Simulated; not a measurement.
A structure file:

```
Mg C N
1.0
     3.42309    0.00000    0.00000
    -1.71155    2.96449    0.00000
     0.00000    0.00000   14.50070
Mg C N
3 3 6
Direct
  0.00000 0.00000 0.00000
  0.66667 0.33333 0.33333
  0.33333 0.66667 0.66667
  0.66667 0.33333 0.83333
  0.33333 0.66667 0.16667
  0.00000 0.00000 0.50000
  0.66667 0.33333 0.74674
  0.66667 0.33333 0.91993
  0.33333 0.66667 0.08007
  0.33333 0.66667 0.25326
  0.00000 0.00000 0.41340
  0.00000 0.00000 0.58660
```

Question: Give a crystallographic description of this input.

Answer: The compound is MgCN2. Its lattice is rhombohedral (trigonal R), its space group R-3m (No. 166). In terms of structure types, this is delafossite (3R) type. One cell contains 3 Mg, 3 C, 6 N, 12 atoms in all. The neighbours of Mg are six N in a distorted octahedral arrangement at 2.29 Å. The neighbours of C are two N in a linear arrangement at 1.26 Å. Around each N lie three Mg and one C in a distorted tetrahedral arrangement (2.29 Å to Mg, 1.26 Å to C). The bonds build a three-dimensional framework.

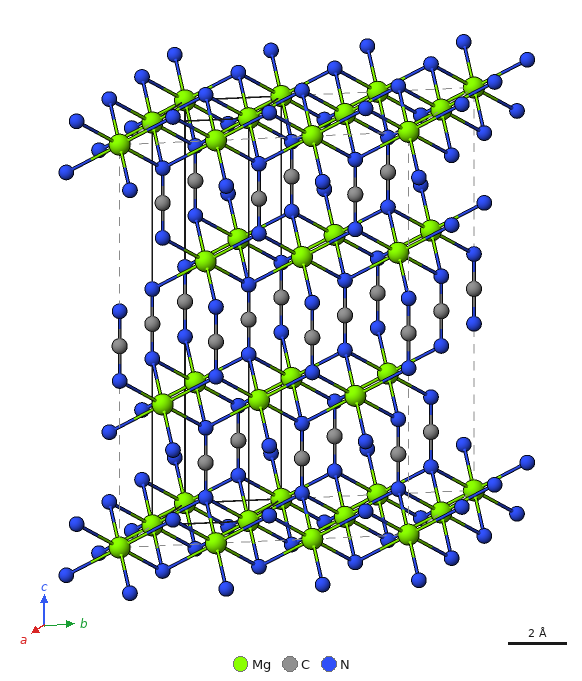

Figure: ball-and-stick view slightly off an axis. The conventional unit cell (solid box) is repeated to 2×3×1 cells. Some atoms of the next cells are drawn as well. Colours: magnesium green, carbon grey, nitrogen blue.

The cell started as a structure listed in the Materials Project. The cell was then strained or its atoms displaced on purpose. It was run through an electronic-structure code as a DFT input.

At this level of theory the cell isn't at rest (stretched, at -12 GPa and force components up to 1.3 eV/Å), so its distances can differ from those at equilibrium, the more so the softer the solid.

Timing: the PBEsol single point behind this (4 atoms in its input) took 3.8 s of wall time on one thread (processor not recorded). The program was a development build.
